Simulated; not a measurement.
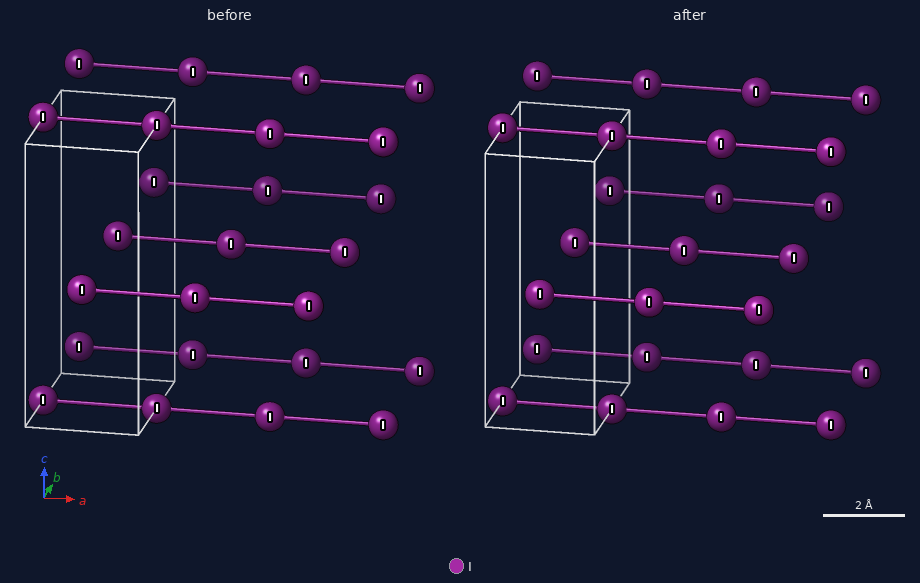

Left: a symmetric starting cell of I. Right: the same structure after one change, at the same scale. Style: ball-and-stick. Shown: the conventional cell (2 times the calculation's cell), repeated 3 × 2 × 1 with one cell outlined, slightly off an axis. Lengths and directions refer to the drawn axes.

Method: DFT r2SCAN, scalar-relativistic, plane waves, PAW. Settings: plane-wave cutoff 500 eV; k-point mesh 12 × 12 × 18; occupations gaussian; smearing width 0.1 eV; no spin polarisation.

Question: What was changed?

Answer: All lengths are scaled by −3.4 % (volume −10.0 %), the atoms keeping their fractional coordinates. No relaxation follows. The starting cell wasn't computed here and needn't be at equilibrium, so the pressure needn't be due to the change alone.

Question: And its effect?

Answer: The pressure is 4.8 GPa (not all of it need come from the change, since the unchanged cell can be under pressure at this level too). The principal stresses (compression positive) are 14.1 GPa along a, 0.7 GPa along c, −0.5 GPa along b. All forces vanish by symmetry. Near-neighbour distances before and after: I–I 2.880 → 2.781 Å. The space group stays C2/m (No. 12).

Limits of the set-up: an odd number of electrons was run without spin polarisation, which fails if the electron would localise.

Run time: the r2SCAN single point behind this needed 17 s of wall time on one thread (processor not recorded). The program was a development build.
